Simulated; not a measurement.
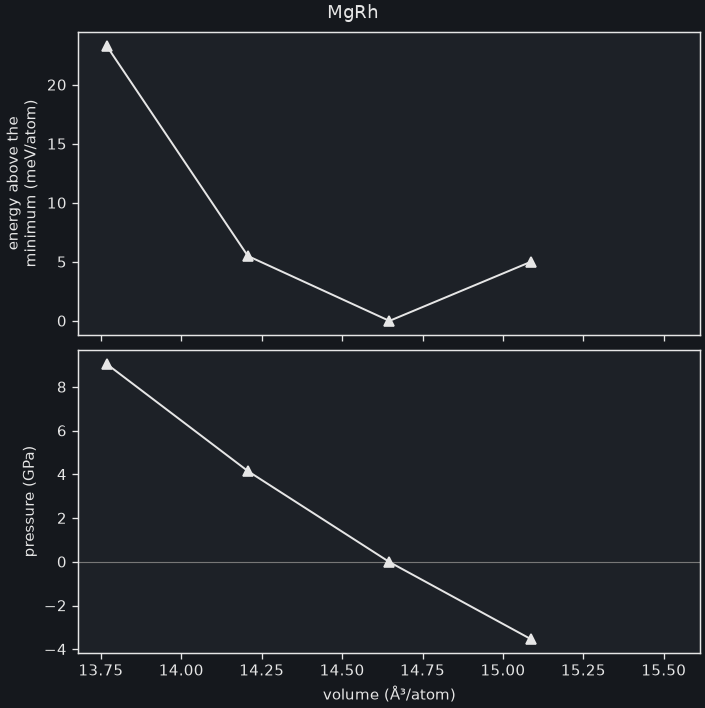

The picture above shows the energy above the minimum and pressure against volume for MgRh, space group Pm-3m (No. 221).

Cell as given: a = 3.083 Å, b = 3.083 Å, c = 3.083 Å, α = 90.00°, β = 90.00°, γ = 90.00°; 2 atoms.

How it was computed, with an electronic-structure code: third-order Birch-Murnaghan fit to density functional energies at scaled volumes of the given relaxed cell, shape and atoms relaxed at each volume (as far as symmetry leaves them free); energies count from the fitted minimum; plane waves with PAW datasets, Γ-centred k mesh. Level: PBEsol, no spin polarisation.

- wave cutoff: 420 eV
- k mesh: 14×14×14
- occupations: Gaussian
- smearing width: 0.1 eV

The point at volume 15.526 Å³/atom is left out of the plot. What does the calculation give there?

```tsv
volume (Å³/atom)	energy above the minimum (meV/atom)	pressure (GPa)
15.526	19.0	-6.52
```

Wall-clock times with 2 atoms in the input, where recorded: PBEsol single point (4 runs), 3.2 to 4.2 s each; PBEsol cell relaxation, 16 s. They ran on one thread of Arm Neoverse V1. This isn't a like-for-like benchmark. The hosts were shared, and the program was a development build.
